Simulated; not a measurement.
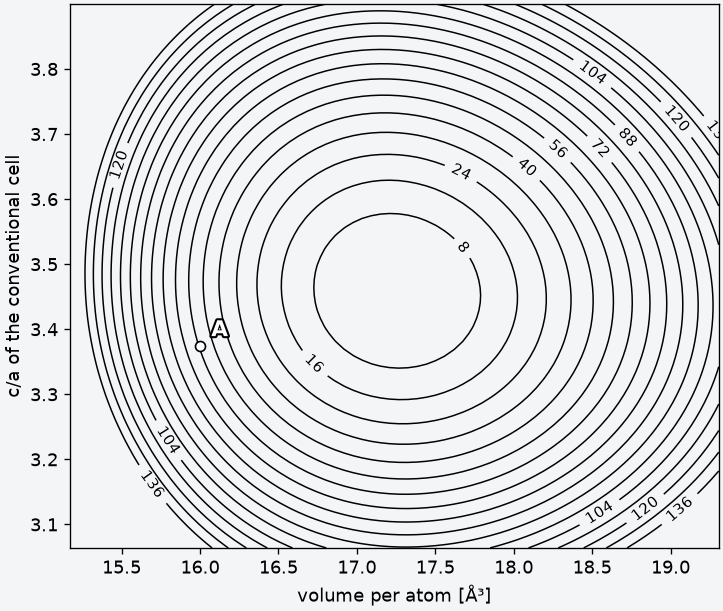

TaS₂ (P6_3/mmc, No. 194; 6 atoms in the cell). 
- The energy is mapped over volume and the cell's shape.
- The first coordinate is: volume per atom; the second: c/a of the conventional cell.
- Nothing is relaxed (fractional coordinates fixed).
- The scan uses an 11 × 11 grid.
- Points are written as (first, second).
- All energies are given in meV/atom relative to the lowest grid point.
- The calculation used DFT PBEsol+D3(BJ), scalar-relativistic, plane waves, PAW. Settings: cutoff 420 eV, k-mesh 15×15×4 in the order of the run's cell vectors, gaussian smearing 0.15 eV, no spin polarisation.

Drawn: contour lines labelled in meV/atom (none above 136), the point A. Between grid points the surface is interpolated.

Q: Is A at rest? If not, where is it pushed?

A: A, at (15.997 Å³, 3.374), is not a stationary point. The computed force is 87 meV/atom for each Å³ towards larger values of volume per atom and 115 meV/atom for each unit towards larger values of c/a of the conventional cell.

Run time: the run behind this (6 atoms in its input) needed 14 min of wall time on 4 threads of Arm Neoverse N1. Command: `dft run input.yaml --threads 4 --pin off --max-ram 8192MiB --backend cpu --events-out ev --progress --plain --runs-dir out`. The host was shared with other jobs. The program was a development build.
